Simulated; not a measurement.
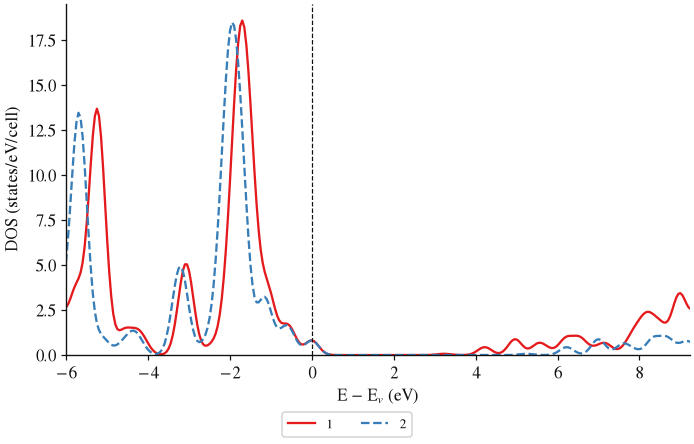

Total densities of states of RbCdF$_{3}$, space group Pm-3m, 5 atoms in the cell, by two methods on the same cell. The curves are built from the levels of the k mesh with Gaussians 0.4 eV wide, which also blur the band edges. Each is counted from its own valence-band top.

### Which curve is which? The methods: PBE, HSE06.

1 is PBE; 2 is HSE06. PBE gives a gap of 3.23 eV and HSE06 gives a gap of 5.23 eV.

Settings. PBE: DFT, PBE, plane waves, PAW, no spin polarisation, 4×4×4 k mesh, 420 eV cutoff. HSE06: DFT, HSE06, plane waves, PAW, no spin polarisation, 4×4×4 k mesh, 420 eV cutoff.

Of two timed runs behind this (inputs of 5 atoms), the shorter took 1.2 s of wall time and the longer 28 s, on 4 threads of Intel Xeon at 2.5 GHz (Skylake/Cascade Lake). The hosts were shared, and the program was a development build.
